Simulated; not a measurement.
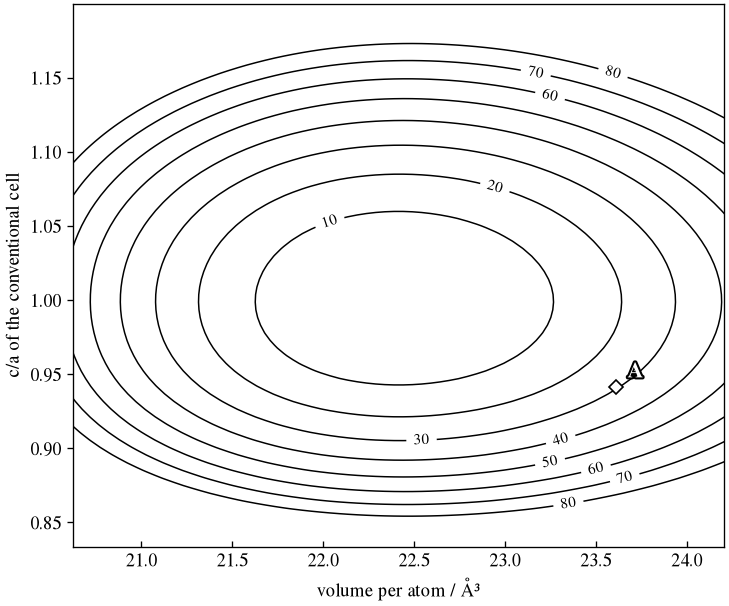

Sn2Pt (Fm-3m, No. 225; 3 atoms in the cell). The energy is mapped over volume and the cell's shape. Coordinates scanned: (1) volume per atom; (2) c/a of the conventional cell. Nothing is relaxed (symmetry fixes all fractional coordinates). The scan uses a 7 × 7 grid. Points are written as (first, second). All energies are given in meV/atom relative to the lowest grid point. Theory: DFT PBEsol, scalar-relativistic, plane waves, PAW. Settings: cutoff 420 eV, k-mesh 12×12×12, gaussian smearing 0.15 eV, no spin polarisation.

Drawn: contour lines labelled in meV/atom (none above 80), the point A. Between grid points the surface is interpolated.

Is A at rest? If not, where is it pushed?

Answer. A, at (23.61 Å³, 0.941), is not a stationary point. The computed force is 30 meV/atom for each Å³ towards smaller values of volume per atom and 370 meV/atom for each unit towards larger values of c/a of the conventional cell.

Run time: the run behind this (3 atoms in its input) needed 23 min on one thread of Arm Neoverse N1. Launch command: `dft run input.yaml --threads 1 --pin off --max-ram 2048MiB --backend cpu --events-out ev --progress --plain --runs-dir out`. The host was shared, and the program was a development build.
